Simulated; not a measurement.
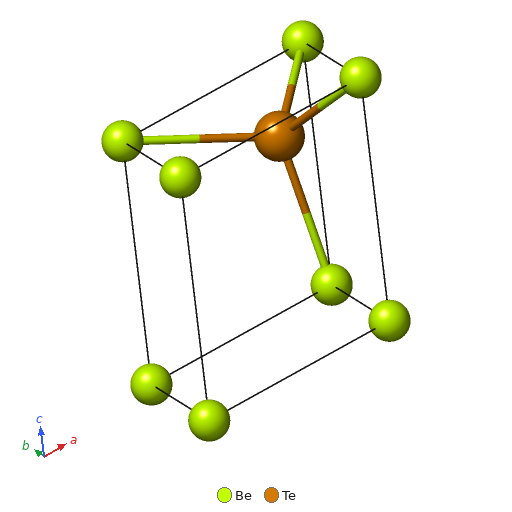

System: BeTe, space group F-43m (No. 216). The picture shows the cell.

Structure:
```
CELL_PARAMETERS angstrom
0.00000 2.77000 2.77000
2.77000 0.00000 2.77000
2.77000 2.77000 0.00000
ATOMIC_POSITIONS crystal
Be 0.00000 0.00000 0.00000
Te 0.75000 0.75000 0.75000
```

How it was computed, with an electronic-structure code: biaxial strain in the xy plane and strain along z of a crystal, fractional coordinates fixed, by plane-wave density functional theory with PAW datasets, free energies less that of the undisturbed cell. Level: LDA, no spin polarisation.

- wave cutoff: 420 eV
- k mesh: 8×8×8
- occupations: Gaussian
- smearing width: 0.05 eV
- k shift: (0, 0, 0) (mesh steps)
- start: as given

Predict the map of the energy change over strain zz and strain xx = yy. The grid: strain zz −0.08, −0.04, 0, 0.04, 0.08 ; strain xx = yy −0.08, −0.04, 0, 0.04, 0.08.

At the origin the energy is lower than all eight neighbouring grid points, so a minimum lies at or close to the given structure. The energy change is least, 0 meV/atom, at strain zz of 0 and strain xx = yy of 0, and largest, 336 meV/atom, at strain zz of −0.08 and strain xx = yy of −0.08. Near the origin the softest direction lies along strain zz, turned by about 21° so that strain xx = yy takes the opposite sign; the curvature across the valley is 4.6 times that along it.

Energy change (meV/atom); rows strain xx = yy, columns strain zz:
```csv
,-0.08,-0.04,0,0.04,0.08
-0.08,336,233,166,133,129
-0.04,147,79,41,30,45
0,54,15,0,8,38
0.04,36,20,24,47,88
0.08,76,79,98,133,183
```

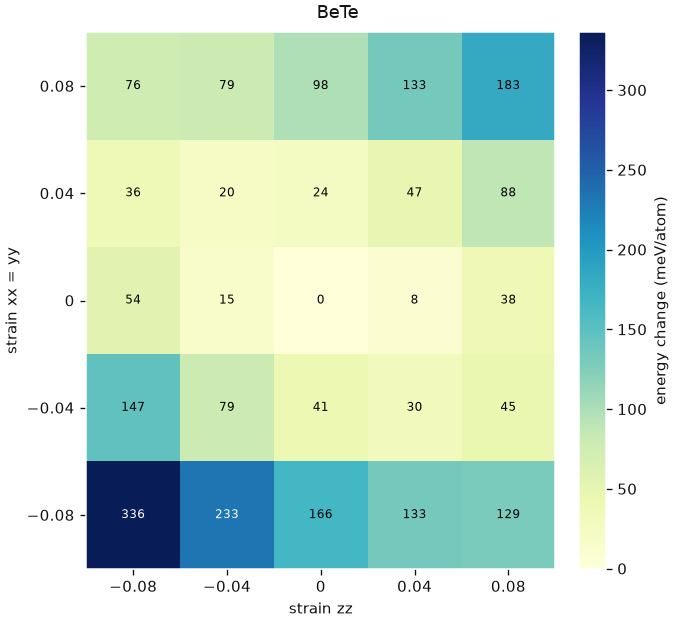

Limits of the calculation: reference crystal is not relaxed.

Timing: 25 of the runs behind this (LDA single point; inputs of 2 atoms) needed 0.66 to 1.6 s of wall time each (median 1.2 s), on one thread (processor not recorded). Launch command: `dft run input.yaml --threads 1 --pin off --max-ram 1228MiB --backend cpu --events-out ev --progress --plain --runs-dir out`. The program was a development build.
